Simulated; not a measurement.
# Mending a single-point calculation on MgO

System: MgO (P-6m2, 2 atoms in the cell, total charge +10).
Method of run 1: DFT, r2SCAN, plane waves, PAW, no spin polarisation.

The structure derives from a Materials Project entry. Some settings of this run were made unusual or wrong on purpose. Text and figures count atoms from 1; the logs count them from 0 in places.

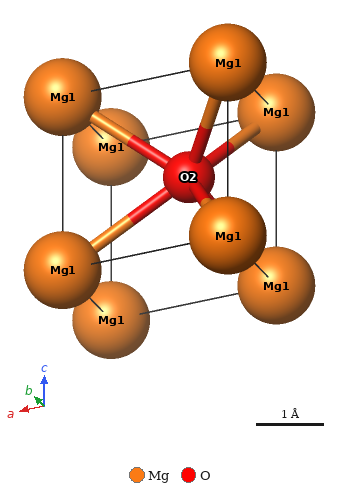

The structure (ball-and-stick view of the cell of the calculation, seen at an oblique angle; atoms are numbered from 1 in the order of the input). Near neighbours in the crystal (not all of them lie inside the picture): Mg has 6 O at 2.37 Å; O has 6 Mg at 2.37 Å.

**Input, run 1**
```yaml
crystal:
  lattice:
    - [3.3787240389, 0.0, 0.0]
    - [-1.6893620195, 2.9260608501, 0.0]
    - [0.0, 0.0, 2.67968]
  atoms:
    - { symbol: Mg, position: [0.0, 0.0, 0.0] }
    - { symbol: O, position: [0.3333333333, 0.6666666667, 0.5] }
basis:
  ecutwfc: 500
kpoints:
  mp_grid: { grid: [9, 9, 8] }
hamiltonian:
  xc: r2scan
scf:
  occupations: { method: gaussian, width: 0.05 }
  max_iter: 75
output:
  forces: true
  eigenvalues: true
  stress: true
total_charge: 10
```

Command:
```bash
dft run input.yaml --threads 1 --pin off --max-ram 1228MiB --backend cpu --events-out ev --progress --plain --runs-dir out
```

Hardware: 1 thread of an Arm (aarch64) CPU, shared host.

**Output, shortened to warnings, some set-up lines, iterations and results (run 1)**
```
Basis set: ecut = 500 eV, 669 PW (Γ), exchange–correlation on 100×100×80 points (64 copies of the dense FFT grid, shifted against one another)
Symmetry: 12 space group operations
k-points: 60 of 648 (time reversal used)
Initial density: superposition of atomic densities (neutral atoms scaled as one to the charged cell's electrons: chi_scale 0, normalization atom), corrected by the library's trained network
[...]
SCF iter   1: F=—  HF=-2409.877315 eV  |F-HF|=—  |Δ(HF+E_count)|=         —  Δρ=8.66e-1  dr2=1.48e2  dr2_τ=8.23e0  ethr=1.77e-3  ⟨swp⟩=8.4  Hψ=5038  notcnv=0
SCF iter   2: F=—  HF=-2307.342833 eV  |F-HF|=—  |Δ(HF+E_count)|=    1.03e2  Δρ=5.04e-1  dr2=3.91e1  dr2_τ=1.02e-1  ethr=1.77e-3  ⟨swp⟩=4.0  Hψ=1660  notcnv=0
SCF iter   3: F=—  HF=-2283.298211 eV  |F-HF|=—  |Δ(HF+E_count)|=    2.40e1  Δρ=3.99e-1  dr2=6.76e0  dr2_τ=2.17e-1  ethr=1.77e-3  ⟨swp⟩=4.0  Hψ=1500  notcnv=0  defer=10
SCF iter   4: F=—  HF=-2283.656155 eV  |F-HF|=—  |Δ(HF+E_count)|=   3.58e-1  Δρ=2.52e-1  dr2=2.62e0  dr2_τ=6.25e-3  ethr=1.77e-3  ⟨swp⟩=3.0  Hψ=1452  notcnv=0
SCF iter   5: F=—  HF=-2283.396102 eV  |F-HF|=—  |Δ(HF+E_count)|=   2.60e-1  Δρ=2.68e-1  dr2=2.99e0  dr2_τ=7.10e-3  ethr=1.77e-3  ⟨swp⟩=3.3  Hψ=1036  notcnv=0
[... 51 lines ...]
SCF iter  57: F=-2283.030440 eV  HF=-2283.030504 eV  |F-HF|=6.32e-5  |Δ(HF+E_count)|=   6.10e-6  Δρ=1.52e-3  dr2=9.56e-5  dr2_τ=2.29e-7  ethr=8.80e-8  ⟨swp⟩=2.4  Hψ=624  …
SCF iter  58: F=-2283.030499 eV  HF=-2283.030514 eV  |F-HF|=1.51e-5  |Δ(HF+E_count)|=   9.97e-6  Δρ=6.10e-5  dr2=1.44e-7  dr2_τ=4.46e-8  ethr=8.80e-8  ⟨swp⟩=2.6  Hψ=657  …
SCF iter  59: F=-2283.030499 eV  HF=-2283.030503 eV  |F-HF|=4.55e-6  |Δ(HF+E_count)|=   1.03e-5  Δρ=8.22e-5  dr2=2.95e-7  dr2_τ=3.82e-8  ethr=2.40e-9  ⟨swp⟩=2.5  Hψ=825  …
SCF iter  60: F=-2283.030499 eV  HF=-2283.030499 eV  |F-HF|=7.29e-7  |Δ(HF+E_count)|=   4.74e-6  Δρ=2.09e-5  dr2=2.40e-8  dr2_τ=1.51e-8  ethr=1.67e-9  ⟨swp⟩=6.2  Hψ=4222  …
SCF 1 converged in 60 iterations: F = -2283.030499 eV  dr2 = 2.40e-8
Following the negative reading down, search 1: the free energy F (with its fill's electron-count term) along its direction. At the converged state itself: F - F(close) = +1.273e-11 eV
  point 1 (+, 4.0e-4 eV away): F - F(close) = +5.609e-2 eV
  point 2 (-, 4.0e-4 eV away): F - F(close) = +5.043e-2 eV
The SCF converged. Along the directions that its mixing steps explored, a Ritz value of the dielectric operator 1 − χ₀K read negative at each of the last 4 readings (its real part and the size of its imaginary part sum to between -609 and -32).
The result is that of the SCF whose close was followed: no lower state was reached; 0 iterations were spent on what was left
SCF converged after 60 iterations
an eigenvalue changes by more than its tolerance at the iteration that met the thresholds in force: at the last check that was made one still changed by 52.75 meV, over its tolerance of 10.00 meV (output.eigenvalues, Limitations)
Free energy (F): -2283.030499 eV
Harris-Foulkes:  -2283.030499 eV  (|F-HF|=7.29e-7)
Internal energy: -2282.953839 eV  (E = F + TS)
E sigma→0 (E₀):  -2282.992169 eV
Entropy (-TS):   -0.076661 eV (-38.330 meV/atom)
Fermi energy:    -57.711883 eV
--- Per-component energies (eV) ---
  E_band       = -414.101243
  E_kinetic    = 39.851782
  E_local      = -1216.811726  (includes V_loc(G=0)·N_el)
  E_nonlocal   = 66.518492
  E_hartree    = 372.558860
  E_xc         = -8.277917
  E_vxc        = -12.247989  (∫ρ·V_xc dr)
  E_paw        = -404.817226  (= ΣΔE_a)
  E_vpaw       = -38.132210  (= ΣTr[D̂ρ^β])
  E_aug_tail   = 0.000000  (compensation charges beyond the density's cutoff)
  E_vtau       = 1.599265  (kinetic-family band-sum trace: ∫τ·v_τ [+ j·A + Jᵃ·Aᵃ] dr)
  E_ewald      = -1131.917956
  E_core_change = -0.058149  (= ΣΔE_core)
  E_smearing   = -0.076661  (= −TS)
  E_closure    = -0.000000  (closes the sum)
  E_deformation_potential = 129.417637  (in the stress; not in F)
  Σ components = -2283.030499   (vs F -2283.030499, Δ=0.00e0)
--- Forces (eV/Å), atoms counted from 1 ---
  atom   1  Mg     0.00000000    -0.00000000    -0.00000000
  atom   2  O      0.00000000    -0.00000000     0.00000000
  max |Σ_I F_I| component: 9.04e-20 eV/Å
--- Stress (GPa, compression-positive) ---
     -258.488306       0.000000      -0.000000
        0.000000    -258.488306       0.000000
       -0.000000       0.000000      15.823438
  P = ⅓ Tr σ = -167.0511 GPa (-1670.511 kbar)
```

Question: Diagnose this run and give a change of the input that cures it.

Answer: A setting was made wrong on purpose: a charge that the system can't hold (`total_charge`). So large a charge makes the cell unphysical, and its energy depends on the uniform background. The program still converged; that alone doesn't make its numbers results for the intended system. Notes on the run: a screening estimate came out negative during mixing.

A run of the same system that converges differs from this input as follows (lines with − go, lines with + come):
```diff
-  max_iter: 75
-total_charge: 10
```

**Output, shortened to warnings, some set-up lines, iterations and results (run 2)**
```
Basis set: ecut = 500 eV, 669 PW (Γ), exchange–correlation on 100×100×80 points (64 copies of the dense FFT grid, shifted against one another)
Symmetry: 12 space group operations
k-points: 60 of 648 (time reversal used)
Initial density: superposition of atomic densities (neutral atoms: chi_scale 0, normalization atom), corrected by the library's trained network
[...]
SCF iter   1: F=—  HF=-2496.493589 eV  |F-HF|=—  |Δ(HF+E_count)|=         —  Δρ=9.28e-3  dr2=1.45e-2  dr2_τ=3.29e-2  ethr=1.77e-3  ⟨swp⟩=5.8  Hψ=4403  notcnv=0
SCF iter   2: F=—  HF=-2496.548444 eV  |F-HF|=—  |Δ(HF+E_count)|=   5.49e-2  Δρ=4.75e-3  dr2=2.21e-3  dr2_τ=4.29e-4  ethr=9.08e-5  ⟨swp⟩=2.0  Hψ=1860  notcnv=0
SCF iter   3: F=—  HF=-2496.548714 eV  |F-HF|=—  |Δ(HF+E_count)|=   2.69e-4  Δρ=1.47e-3  dr2=7.52e-4  dr2_τ=8.13e-5  ethr=1.38e-5  ⟨swp⟩=2.7  Hψ=1335  notcnv=0
SCF iter   4: F=—  HF=-2496.548610 eV  |F-HF|=—  |Δ(HF+E_count)|=   1.03e-4  Δρ=7.75e-4  dr2=1.10e-4  dr2_τ=1.38e-5  ethr=4.70e-6  ⟨swp⟩=2.0  Hψ=914  notcnv=0
SCF iter   5: F=—  HF=-2496.548587 eV  |F-HF|=—  |Δ(HF+E_count)|=   2.36e-5  Δρ=1.26e-4  dr2=2.31e-6  dr2_τ=1.88e-7  ethr=6.88e-7  ⟨swp⟩=2.0  Hψ=852  notcnv=0
SCF iter   6: F=—  HF=-2496.548587 eV  |F-HF|=—  |Δ(HF+E_count)|=   6.18e-8  Δρ=1.53e-5  dr2=4.61e-8  dr2_τ=2.19e-9  ethr=6.25e-10  ⟨swp⟩=3.6  Hψ=2795  notcnv=0
SCF iter   7: F=-2496.548587 eV  HF=-2496.548587 eV  |F-HF|=1.55e-9  |Δ(HF+E_count)|=   1.17e-9  Δρ=2.55e-6  dr2=2.02e-9  dr2_τ=6.58e-11  ethr=2.88e-10  ⟨swp⟩=2.4  Hψ=2365  …
SCF 1 converged in 7 iterations: F = -2496.548587 eV  dr2 = 2.02e-9
SCF converged after 7 iterations
Free energy (F): -2496.548587 eV
Harris-Foulkes:  -2496.548587 eV  (|F-HF|=1.55e-9)
Internal energy: -2496.548587 eV  (E = F + TS)
E sigma→0 (E₀):  -2496.548587 eV
Fermi energy:    6.025566 eV
--- Per-component energies (eV) ---
  E_band       = -375.682756
  E_kinetic    = 248.695709
  E_local      = -1847.862472  (includes V_loc(G=0)·N_el)
  E_nonlocal   = 142.387447
  E_hartree    = 648.720555
  E_xc         = -100.318648
  E_vxc        = -145.355621  (∫ρ·V_xc dr)
  E_paw        = -456.196004  (= ΣΔE_a)
  E_vpaw       = -80.836794  (= ΣTr[D̂ρ^β])
  E_aug_tail   = 0.000932  (compensation charges beyond the density's cutoff)
  E_vtau       = 9.846471  (kinetic-family band-sum trace: ∫τ·v_τ [+ j·A + Jᵃ·Aᵃ] dr)
  E_ewald      = -1131.917956
  E_core_change = -0.058149  (= ΣΔE_core)
  E_smearing   = -0.000000  (= −TS)
  E_closure    = -0.000000  (closes the sum)
  Σ components = -2496.548587   (vs F -2496.548587, Δ=0.00e0)
--- Forces (eV/Å), atoms counted from 1 ---
  atom   1  Mg    -0.00000000     0.00000000     0.00000000
  atom   2  O      0.00000000    -0.00000000    -0.00000000
  max |Σ_I F_I| component: 2.78e-17 eV/Å
--- Stress (GPa, compression-positive) ---
      -37.726383       0.000000      -0.000000
        0.000000     -37.726383       0.000000
       -0.000000       0.000000       6.793021
  P = ⅓ Tr σ = -22.8866 GPa (-228.866 kbar)
```

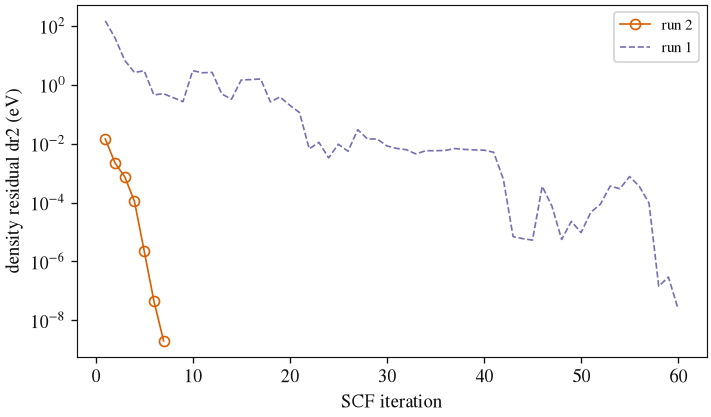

Convergence of the two runs: density residual dr2 against the SCF iteration. Run 2 takes 7 iterations in all, and run 1 takes 60.

**The two runs side by side**

| quantity | run 1 | run 2 |
| --- | --- | --- |
| outcome | converged | converged |
| free energy per atom (eV) | −1141.5152 | −1248.2743 |
| energy per atom, smearing taken to zero (eV) | −1141.4961 | −1248.2743 |
| gap on the mesh (eV) | 0.00 | 0.91 |
| pressure (GPa) | −167.05 | −22.89 |
| largest force (eV/Å) | 0.000 | 0.000 |
| SCF iterations | 60 | 7 |
| irreducible k-points | 60 | 60 |
| plane waves at Γ | 669 | 669 |
| wall time (shared host) | 30 s | 5.5 s |

The total energies belong to different systems, so their difference says nothing on which is more stable or more accurate. A gap of 0.91 eV opens on the mesh, where run 1 has none. The pressure goes from −167.05 to −22.89 GPa. A charged cell is computed with a uniform neutralising background, so its energy and pressure depend on the cell and aren't those of a real crystal. The SCF takes 7 iterations against 60.
